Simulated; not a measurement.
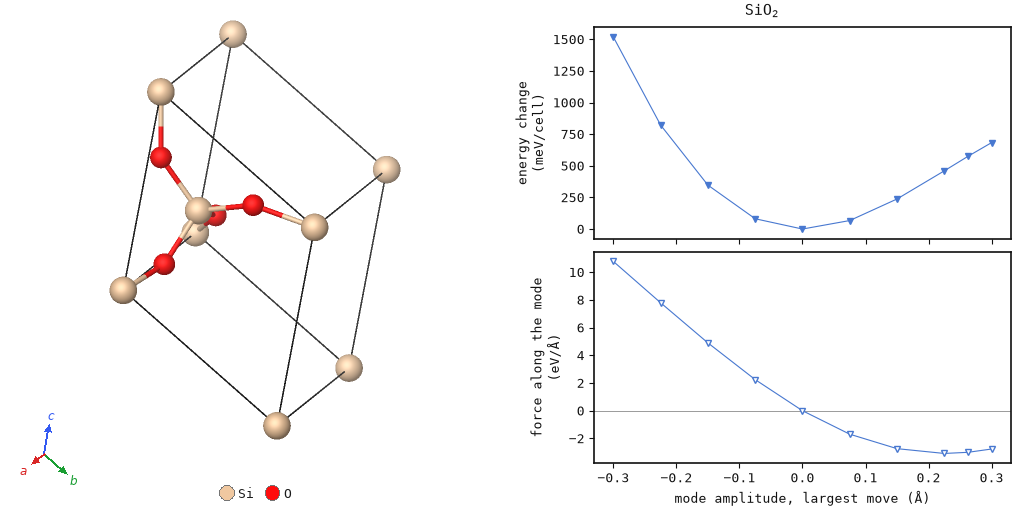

Figure. Energy change and force along the mode against mode amplitude for SiO₂, space group I-42d (No. 122). The cell is drawn beside the plot.

The energy rises on both sides of the starting structure, which is therefore the lowest of these points. The energy change is 1518.4 meV/cell at mode amplitude −0.3000 Å and 683.4 meV/cell at 0.3000 Å; the lowest computed point is at mode amplitude 0.0000 Å (0.0 meV/cell). The force along the mode goes from 10.8 eV/Å at mode amplitude −0.3000 Å to −2.8 eV/Å at 0.3000 Å, not monotonically, with a low of −3.1 eV/Å at 0.2250 Å, and changes sign near 0.000 Å. The harmonic force constant k (E = k x²/2 near the start) is 26.6 eV/Å². The phonon wavenumber is 336 cm⁻¹.

How it was computed, with an electronic-structure code: a normal mode of the cell frozen into a crystal at growing amplitude, by plane-wave density functional theory with PAW datasets, free energies less that of the undisturbed cell; scalar-relativistic. Level: r2SCAN, no spin polarisation.

wave cutoff 500 eV; k mesh 6×6×6; occupations Gaussian; smearing width 0.05 eV; k shift (0, 0, 0) (mesh steps); start relaxed.

The given structure:
```
CELL_PARAMETERS angstrom
-2.47324 2.47324 3.65636
2.47324 -2.47324 3.65636
2.47324 2.47324 -3.65636
ATOMIC_POSITIONS crystal
Si 0.00000 0.00000 0.00000
Si 0.75000 0.25000 0.50000
O 0.97317 0.62500 0.84817
O 0.37500 0.22317 0.34817
O 0.77683 0.12500 0.15183
O 0.87500 0.02683 0.65183
```

Displacement pattern for amplitude 1 (x, y, z for each atom, in the order of the cell):
| atom | x | y | z |
| --- | --- | --- | --- |
| Si1 | 0.00 | 0.00 | 0.00 |
| Si2 | 0.00 | 0.00 | 0.00 |
| O3 | 0.00 | −1.00 | 0.00 |
| O4 | −1.00 | 0.00 | 0.00 |
| O5 | 0.00 | 1.00 | 0.00 |
| O6 | 1.00 | 0.00 | 0.00 |

Cost: 10 of the runs behind this (r2SCAN single point; inputs of 6 atoms) took 5.5 to 24 s of wall time each (median 5.9 s), on 1 to 2 threads of Arm Neoverse V2 or Intel Xeon at 2.5 GHz (Skylake/Cascade Lake). Launch command of the longest: `dft run input.yaml --threads 1 --pin off --max-ram 2560MiB --backend cpu --events-out ev --progress --plain --runs-dir out`. The hosts were shared, and the program was a development build.
